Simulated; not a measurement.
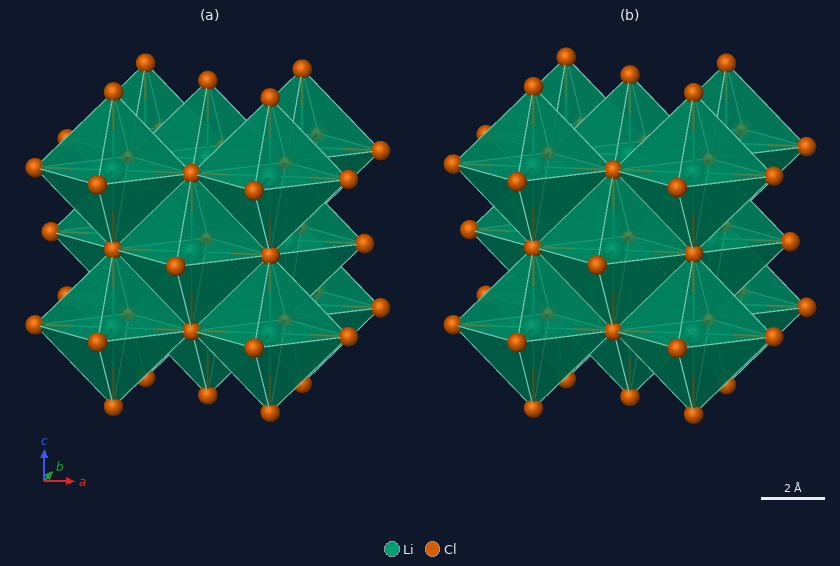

Left: a symmetric starting cell of LiCl. Right: the same structure after one change, at the same scale. Style: polyhedral. Shown: the conventional cell (4 times the calculation's cell), slightly off an axis. Lengths and directions refer to the drawn axes.

Level of theory: DFT r2SCAN, scalar-relativistic, plane waves, PAW. Set-up: plane-wave cutoff 500 eV; k-point mesh 8 × 8 × 8; occupations gaussian; smearing width 0.02 eV; no spin polarisation.

> What was changed?

All lengths are scaled by +2.2 % (volume +6.9 %), the atoms keeping their fractional coordinates. No relaxation follows. The starting cell wasn't computed here and needn't be at equilibrium, so the pressure needn't be due to the change alone.

> What does the change do?

The pressure is −2.3 GPa (not all of it need come from the change, since the unchanged cell can be under pressure at this level too). All forces vanish by symmetry. Some distances before and after: Cl–Li 2.565 → 2.622 Å. The space group stays Fm-3m (No. 225).

Timing: the r2SCAN single point behind this (2 atoms in its input) needed 4.2 s of wall time on one thread (processor not recorded). Launch command: `dft run input.yaml --threads 1 --pin off --max-ram 1331MiB --backend cpu --events-out ev --progress --plain --runs-dir out`. The program was a development build.
